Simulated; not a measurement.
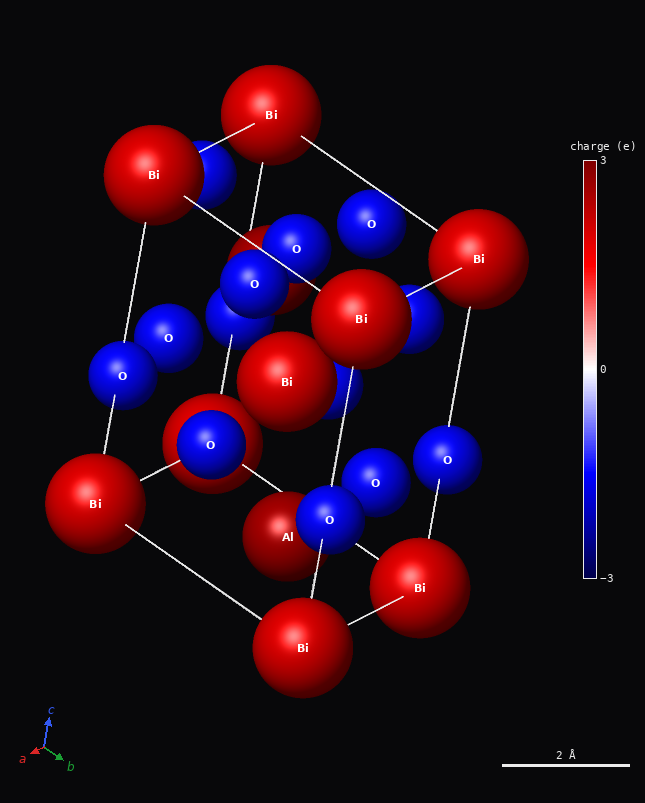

Shown here is a spheres-only view of the crystal, taken slightly off an axis. The box is the simulation cell; atoms on or close to its faces, edges and corners are drawn wherever they repeat. The atoms of this AlBiO₃ cell are coloured by their Bader charge.

Theory: DFT, PAW plane waves, PBE. Numerical settings: plane waves up to 420 eV, 6×6×6 k-mesh, Fermi-Dirac smearing of 0.1 eV, no spin polarisation.

> Which atoms are positive and which negative?

Most positive: Al; most negative: O. Charges: about Al +2.5 e; Bi +1.9 e; O -1.5 e.

Shown is a structure as deposited in the Crystallography Open Database, scaled to 104.4 % of the listed volume, as it stood before any relaxation. It went into a calculation with the program.

The run behind this (10 atoms in its input) needed 2 min on one thread (processor not recorded). The program was a development build.
